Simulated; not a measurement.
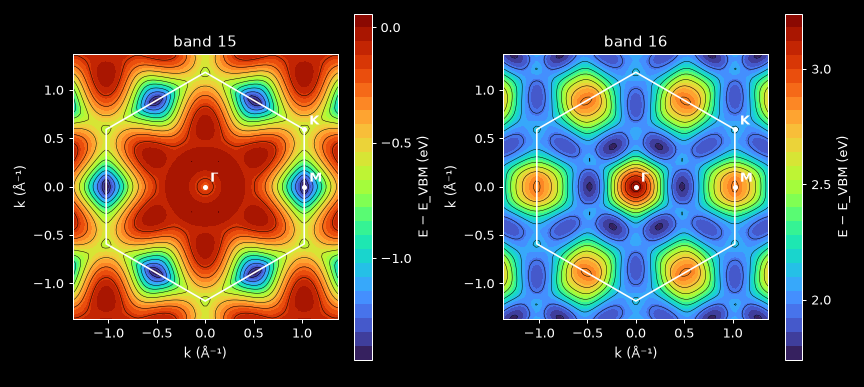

Two bands of a single layer of PtS2 (space group of the slab cell P-3m1) over the plane of the sheet: the highest mostly filled and the lowest mostly empty one.

All numbers here come from an electronic-structure code, DFT PBE, scalar-relativistic, plane waves, PAW; levels and slopes on a dense k mesh at the converged density. No spin polarisation. k mesh for the levels: 54×54×1. Cell and positions as given, without relaxation.

Give both levels and their distance at the named points.

```
point  lower band (eV)  upper band (eV)  distance (eV)
    Γ            −0.20             3.20           3.40
    K            −0.67             2.15           2.82
    M            −1.43             2.86           4.29
```

Where are the band edges of the whole zone?

The valence band has six equivalent maxima on the Γ–M line, nearly flat in one direction, with mass 0.84 mₑ across; the conduction band has six equivalent minima on the Γ–M line, principal masses 0.27 and 0.68 mₑ. The gap is indirect, 1.79 eV at this level of theory, which underestimates gaps and can reorder valleys that lie close. Another valley lies within 0.05 eV of an edge.

Spin-orbit coupling, left out here, can change the gap, its kind, the place of the band edges and the masses, since the compound holds Pt.

Cost: the run behind this (3 atoms in its input) took 14 s of wall time on 2 threads of Intel Xeon 6975P-C (Granite Rapids), with a peak memory of 0.77 GiB. Launch command: `dft run input.yaml --threads 2 --pin off --max-ram 5120MiB --backend cpu --events-out ev --progress --plain --runs-dir out`. The host was shared, so the time is rough. The program was a development build.
